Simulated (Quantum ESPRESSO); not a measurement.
**Single-point calculation, with input and output: MgO (part 2 of 2)**

The same run, continued: MgO (P-6m2, 2 atoms in the cell); Kohn-Sham DFT of a periodic cell, PBE, SSSP 1.3 efficiency PBE, no spin polarisation (Quantum ESPRESSO 7.5); cutoff 748.31 eV, 10×10×10 k-mesh, fermi-dirac of 0.05 eV. The structure derives from a Materials Project entry.

Geometry of the input (Å; fractional positions):
```
2.9380  0.0000  0.0000
-1.4690  2.5444  0.0000
0.0000  0.0000  2.6797
Mg 0.0000  0.0000  0.0000
O  0.3333  0.6667  0.5000
```

**The program's output, continued**
```
          k = 0.0000 0.1155 0.3289 (   940 PWs)   bands (ev):

   -11.1232   1.6896   4.8561   5.2329  11.8326  16.8000  21.2930  22.3147
    24.0527

          k = 0.0000 0.1155 0.4386 (   949 PWs)   bands (ev):

   -10.8333   0.7205   5.0277   5.3642  13.0222  15.6301  22.0130  22.6677
    23.4016

          k = 0.0000 0.1155-0.5482 (   952 PWs)   bands (ev):

   -10.7147   0.3662   5.0961   5.4156  14.2831  14.3302  22.6200  22.7226
    22.8904

          k = 0.0000 0.2309 0.0000 (   931 PWs)   bands (ev):

   -11.5353   3.0641   4.7219   5.3029  10.3880  17.0058  19.4246  22.0268
    25.7212

          k = 0.0000 0.2309 0.1096 (   927 PWs)   bands (ev):

   -11.4529   3.1110   4.7450   4.7670  10.7819  17.0792  19.6380  22.0904
    24.2281

          k = 0.0000 0.2309 0.2193 (   926 PWs)   bands (ev):

   -11.2270   2.9702   3.8425   4.8877  11.5717  17.1354  19.9184  22.2274
    23.0561

          k = 0.0000 0.2309 0.3289 (   936 PWs)   bands (ev):

   -10.9241   1.9553   3.8666   5.0428  12.3863  16.7394  20.0487  22.2601
    22.6740

          k = 0.0000 0.2309 0.4386 (   946 PWs)   bands (ev):

   -10.6555   1.0631   4.0892   5.1735  13.1162  15.9176  20.5678  22.0762
    22.1860

          k = 0.0000 0.2309-0.5482 (   950 PWs)   bands (ev):

   -10.5461   0.7308   4.1870   5.2248  13.5003  15.4352  21.2538  21.5163
    21.9485

          k = 0.0000 0.3464 0.0000 (   923 PWs)   bands (ev):

   -11.2135   1.8641   4.5026   5.4121  11.4393  16.2112  19.3535  22.7186
    25.1097

          k = 0.0000 0.3464 0.1096 (   932 PWs)   bands (ev):

   -11.1387   1.9574   4.5471   4.9011  11.7186  16.2705  19.6457  22.6711
    23.3081

          k = 0.0000 0.3464 0.2193 (   931 PWs)   bands (ev):

   -10.9340   2.1941   3.7878   4.6664  12.2396  16.3731  20.0567  21.8485
    22.4555

          k = 0.0000 0.3464 0.3289 (   933 PWs)   bands (ev):

   -10.6614   2.2045   2.9518   4.8200  12.5807  16.4171  19.7624  21.6558
    21.9955

          k = 0.0000 0.3464 0.4386 (   934 PWs)   bands (ev):

   -10.4214   1.5290   3.0938   4.9497  12.5986  16.4605  19.7888  21.1927
    21.5011

          k = 0.0000 0.3464-0.5482 (   930 PWs)   bands (ev):

   -10.3244   1.2299   3.2146   5.0007  12.5341  16.5058  20.2925  20.4607
    21.2943

          k = 0.0000 0.4619 0.0000 (   922 PWs)   bands (ev):

   -10.9305   1.0141   4.3344   5.5036  12.0402  15.9784  18.9871  23.1784
    24.5941

          k = 0.0000 0.4619 0.1096 (   923 PWs)   bands (ev):

   -10.8627   1.1274   4.3784   5.0394  12.2394  15.9306  19.3472  23.0071
    23.0810

          k = 0.0000 0.4619 0.2193 (   932 PWs)   bands (ev):

   -10.6779   1.4415   3.9808   4.4965  12.5518  15.7976  20.0941  21.5982
    22.4855

          k = 0.0000 0.4619 0.3289 (   934 PWs)   bands (ev):

   -10.4328   1.8646   2.8697   4.6486  12.4626  15.9186  20.1603  21.1902
    21.7479

          k = 0.0000 0.4619 0.4386 (   926 PWs)   bands (ev):

   -10.2187   1.9469   2.3691   4.7773  11.9887  16.5150  19.9067  20.6428
    21.1226

          k = 0.0000 0.4619-0.5482 (   914 PWs)   bands (ev):

   -10.1325   1.6862   2.4997   4.8279  11.7338  16.9492  19.7433  20.2420
    20.8829

          k = 0.0000-0.5774 0.0000 (   914 PWs)   bands (ev):

   -10.8160   0.7050   4.2722   5.5393  12.1873  16.0933  18.6687  23.3281
    24.3941

          k = 0.0000-0.5774 0.1096 (   926 PWs)   bands (ev):

   -10.7512   0.8246   4.3159   5.0940  12.3660  15.9395  19.0832  23.1043
    23.1045

          k = 0.0000-0.5774 0.2193 (   932 PWs)   bands (ev):

   -10.5747   1.1582   4.0682   4.4335  12.6218  15.6060  19.9640  21.7545
    22.4730

          k = 0.0000-0.5774 0.3289 (   928 PWs)   bands (ev):

   -10.3412   1.6220   2.9727   4.5851  12.3714  15.6984  20.3074  21.1904
    21.6538

          k = 0.0000-0.5774 0.4386 (   926 PWs)   bands (ev):

   -10.1376   2.0544   2.1700   4.7133  11.7309  16.4262  19.9886  20.6103
    20.9928

          k = 0.0000-0.5774-0.5482 (   920 PWs)   bands (ev):

   -10.0558   1.8766   2.2380   4.7637  11.4188  16.9827  19.4917  20.4208
    20.7439

          k = 0.1000 0.1732 0.0000 (   921 PWs)   bands (ev):

   -11.6116   3.4470   4.7266   5.2763  10.0896  17.2269  19.5153  21.7616
    25.8763

          k = 0.1000 0.1732 0.1096 (   929 PWs)   bands (ev):

   -11.5275   3.4676   4.7154   4.7744  10.5124  17.3009  19.7184  21.7888
    24.8692

          k = 0.1000 0.1732 0.2193 (   934 PWs)   bands (ev):

   -11.2968   3.0459   4.0473   4.8983  11.3612  17.3189  20.0239  21.8561
    24.0553

          k = 0.1000 0.1732 0.3289 (   940 PWs)   bands (ev):

   -10.9869   1.8738   4.1816   5.0590  12.2697  16.8028  20.2700  22.0770
    23.4626

          k = 0.1000 0.1732 0.4386 (   941 PWs)   bands (ev):

   -10.7115   0.9542   4.3926   5.1946  13.1674  15.8085  20.8410  22.2606
    22.5115

          k = 0.1000 0.1732-0.5482 (   954 PWs)   bands (ev):

   -10.5992   0.6146   4.4816   5.2479  13.7509  15.1307  21.5884  21.6418
    22.3289

          k = 0.1000 0.2887 0.0000 (   931 PWs)   bands (ev):

   -11.3286   2.3566   4.4039   5.3739  11.2154  16.4948  19.4071  22.2622
    25.3731

          k = 0.1000 0.2887 0.1096 (   932 PWs)   bands (ev):

   -11.2510   2.4345   4.4525   4.8497  11.5255  16.5889  19.6762  21.9367
    24.3321

          k = 0.1000 0.2887 0.2193 (   931 PWs)   bands (ev):

   -11.0386   2.5880   3.7580   4.5884  12.1192  16.7870  19.9186  21.3141
    23.5127

          k = 0.1000 0.2887 0.3289 (   936 PWs)   bands (ev):

   -10.7549   2.1568   3.3005   4.7600  12.6103  16.7927  19.4589  21.6116
    22.4523

          k = 0.1000 0.2887 0.4386 (   938 PWs)   bands (ev):

   -10.5045   1.3605   3.5088   4.9058  12.8650  16.4748  19.6220  21.2815
    21.9040

          k = 0.1000 0.2887-0.5482 (   938 PWs)   bands (ev):

   -10.4031   1.0485   3.6195   4.9632  12.9242  16.3035  20.1712  20.4717
    21.9590

          k = 0.1000 0.4041 0.0000 (   915 PWs)   bands (ev):

   -11.0227   1.4272   4.0940   5.4751  12.1330  15.9981  19.1565  22.9142
    24.8584

          k = 0.1000 0.4041 0.1096 (   930 PWs)   bands (ev):

   -10.9525   1.5317   4.1454   5.0002  12.3292  16.0549  19.4896  22.2301
    23.9016

          k = 0.1000 0.4041 0.2193 (   934 PWs)   bands (ev):

   -10.7609   1.8160   3.9133   4.2982  12.6270  16.1859  20.1558  20.9498
    22.8496

          k = 0.1000 0.4041 0.3289 (   933 PWs)   bands (ev):

   -10.5065   2.1413   2.8506   4.4757  12.6122  16.4370  19.6413  21.1486
    21.7031

          k = 0.1000 0.4041 0.4386 (   932 PWs)   bands (ev):

   -10.2837   1.8106   2.7135   4.6311  12.2939  16.8840  19.2028  20.4437
    21.6602

          k = 0.1000 0.4041-0.5482 (   932 PWs)   bands (ev):

   -10.1939   1.5327   2.8397   4.6926  12.1062  17.1816  19.0300  20.0369
    21.6799

          k = 0.1000 0.5196 0.0000 (   930 PWs)   bands (ev):

   -10.8198   0.8921   3.9103   5.5395  12.5546  16.0620  18.6297  23.4321
    24.5322

          k = 0.1000 0.5196 0.1096 (   930 PWs)   bands (ev):

   -10.7548   1.0083   3.9635   5.0977  12.6932  15.9921  19.0210  22.7921
    23.4568

          k = 0.1000 0.5196 0.2193 (   927 PWs)   bands (ev):

   -10.5777   1.3317   4.0181   4.1666  12.8307  15.8525  19.9191  21.4675
    22.2933

          k = 0.1000 0.5196 0.3289 (   927 PWs)   bands (ev):

   -10.3434   1.7782   2.9732   4.3088  12.5013  16.0467  20.1318  20.8964
    21.3775

          k = 0.1000 0.5196 0.4386 (   924 PWs)   bands (ev):

   -10.1391   2.1127   2.2529   4.4694  11.8834  16.7381  19.1962  20.3905
    21.5353

          k = 0.1000 0.5196-0.5482 (   928 PWs)   bands (ev):

   -10.0571   1.8650   2.3830   4.5333  11.5892  17.3881  18.4155  20.2891
    21.5282

          k = 0.2000 0.3464 0.0000 (   919 PWs)   bands (ev):

   -11.0584   1.7212   3.7980   5.4644  12.2877  16.0525  19.2095  22.6508
    25.0311

          k = 0.2000 0.3464 0.1096 (   927 PWs)   bands (ev):

   -10.9872   1.8187   3.8589   4.9861  12.4701  16.1812  19.5350  21.7623
    24.8416

          k = 0.2000 0.3464 0.2193 (   936 PWs)   bands (ev):

   -10.7930   2.0773   3.9094   4.0271  12.7270  16.5304  20.1917  20.3331
    23.3399

          k = 0.2000 0.3464 0.3289 (   936 PWs)   bands (ev):

   -10.5349   2.2775   2.9372   4.2398  12.7153  16.9904  19.0095  21.0980
    21.7387

          k = 0.2000 0.3464 0.4386 (   932 PWs)   bands (ev):

   -10.3087   1.7567   2.9598   4.4245  12.4715  17.3636  18.5372  20.3410
    21.8518

          k = 0.2000 0.3464-0.5482 (   934 PWs)   bands (ev):

   -10.2174   1.4725   3.0790   4.4980  12.3249  17.4763  18.5365  19.8504
    22.0368

          k = 0.2000 0.4619 0.0000 (   922 PWs)   bands (ev):

   -10.8259   1.3047   3.2433   5.5398  13.1520  16.0155  18.5328  23.5873
    24.8145

          k = 0.2000 0.4619 0.1096 (   923 PWs)   bands (ev):

   -10.7605   1.4129   3.3144   5.0999  13.2032  16.1305  18.8577  22.3804
    24.2532

          k = 0.2000 0.4619 0.2193 (   933 PWs)   bands (ev):

   -10.5826   1.7119   3.5047   4.0854  13.1296  16.3981  19.6511  20.8134
    22.5078

          k = 0.2000 0.4619 0.3289 (   935 PWs)   bands (ev):

   -10.3470   2.1106   2.9959   3.7713  12.7108  16.7382  19.4299  20.5880
    21.3198

          k = 0.2000 0.4619 0.4386 (   932 PWs)   bands (ev):

   -10.1417   2.1117   2.5733   3.9914  12.1582  17.1103  18.6330  20.0807
    21.7977

          k = 0.2000 0.4619-0.5482 (   932 PWs)   bands (ev):

   -10.0591   1.8465   2.7037   4.0804  11.9047  17.3401  18.2316  19.9051
    22.0638

          k = 0.2000 0.5774 0.0000 (   926 PWs)   bands (ev):

   -10.7334   1.1614   3.0229   5.5692  13.4458  16.2395  18.0292  24.1643
    24.7464

          k = 0.2000 0.5774 0.1096 (   928 PWs)   bands (ev):

   -10.6704   1.2732   3.0978   5.1440  13.4498  16.2741  18.4233  22.9925
    23.6194

          k = 0.2000 0.5774 0.2193 (   925 PWs)   bands (ev):

   -10.4990   1.5836   3.2985   4.1563  13.2616  16.3504  19.4411  21.2489
    22.0210

          k = 0.2000 0.5774 0.3289 (   934 PWs)   bands (ev):

   -10.2727   2.0110   3.0627   3.5941  12.7012  16.5245  19.7956  20.4297
    21.1492

          k = 0.2000 0.5774 0.4386 (   933 PWs)   bands (ev):

   -10.0756   2.2851   2.4043   3.8222  12.0451  16.7712  18.7274  20.3266
    21.7438

          k = 0.2000 0.5774-0.5482 (   928 PWs)   bands (ev):

    -9.9966   1.9982   2.5693   3.9170  11.7565  16.9026  18.3216  20.2443
    22.0687

          k = 0.3000 0.5196 0.0000 (   928 PWs)   bands (ev):

   -10.7012   1.5561   2.3700   5.5808  13.9055  16.4436  17.5781  24.8326
    24.9759

          k = 0.3000 0.5196 0.1096 (   929 PWs)   bands (ev):

   -10.6390   1.6606   2.4593   5.1611  13.8078  16.5916  17.9515  23.0286
    23.9187

          k = 0.3000 0.5196 0.2193 (   927 PWs)   bands (ev):

   -10.4697   1.9495   2.7042   4.1800  13.4474  16.7620  19.0211  21.0961
    22.0889

          k = 0.3000 0.5196 0.3289 (   926 PWs)   bands (ev):

   -10.2461   2.3419   3.0332   3.1221  12.8243  16.7243  19.6448  20.3359
    21.0419

          k = 0.3000 0.5196 0.4386 (   929 PWs)   bands (ev):

   -10.0516   2.3265   2.7154   3.3262  12.1936  16.4345  19.0267  20.3040
    21.7193

          k = 0.3000 0.5196-0.5482 (   934 PWs)   bands (ev):

    -9.9736   2.0457   2.8595   3.4460  11.9252  16.2483  18.8866  20.1915
    22.2245

     the Fermi energy is     7.1694 ev

!    total energy              =     -75.48736151 Ry
     total all-electron energy =      -551.388463 Ry
     estimated scf accuracy    <          7.0E-13 Ry
     smearing contrib. (-TS)   =      -0.00000000 Ry
     internal energy E=F+TS    =     -75.48736151 Ry

     The total energy is F=E-TS. E is the sum of the following terms:
     one-electron contribution =     -10.63987336 Ry
     hartree contribution      =      10.77962122 Ry
     xc contribution           =      -9.27826470 Ry
     ewald contribution        =     -25.54945272 Ry
     one-center paw contrib.   =     -40.79939195 Ry

     convergence has been achieved in  10 iterations

     Forces acting on atoms (cartesian axes, Ry/au):

     atom    1 type  1   force =    -0.00000000   -0.00000000    0.00000000
     atom    2 type  2   force =     0.00000000    0.00000000    0.00000000

     Total force =     0.000000     Total SCF correction =     0.000000

     Computing stress (Cartesian axis) and pressure

          total   stress  (Ry/bohr**3)                   (kbar)     P=       -6.07
  -0.00003892  -0.00000000   0.00000000           -5.73       -0.00        0.00
   0.00000000  -0.00003892   0.00000000            0.00       -5.73        0.00
   0.00000000   0.00000000  -0.00004589            0.00        0.00       -6.75

=------------------------------------------------------------------------------=
   JOB DONE.
=------------------------------------------------------------------------------=
```

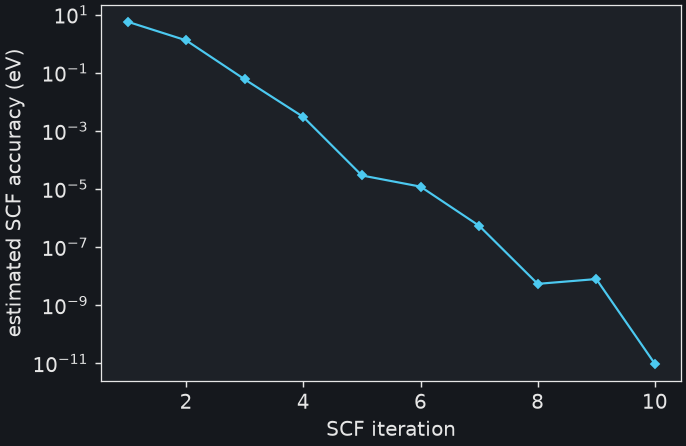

**Figure 1.** Convergence of the self-consistent field: estimated SCF accuracy against the iteration. The field takes 10 iterations in all.

**Results in brief**

| quantity | value |
| --- | --- |
| outcome | converged |
| space group (tolerance 0.01 Å) | P-6m2 (187) |
| electrons treated | 8 |
| free energy | −1027.0579 eV |
| Fermi energy | 7.169 eV |
| gap on the k-point mesh | 3.01 eV |
| pressure | −0.61 GPa |
| largest force (length of the vector) | under 0.001 eV/Å |
| wall time | 26 s |
| peak memory | 0.06 GiB |

Hardware used: one thread of Intel Xeon Platinum 8175M (Skylake/Cascade Lake). The host was shared with other jobs.
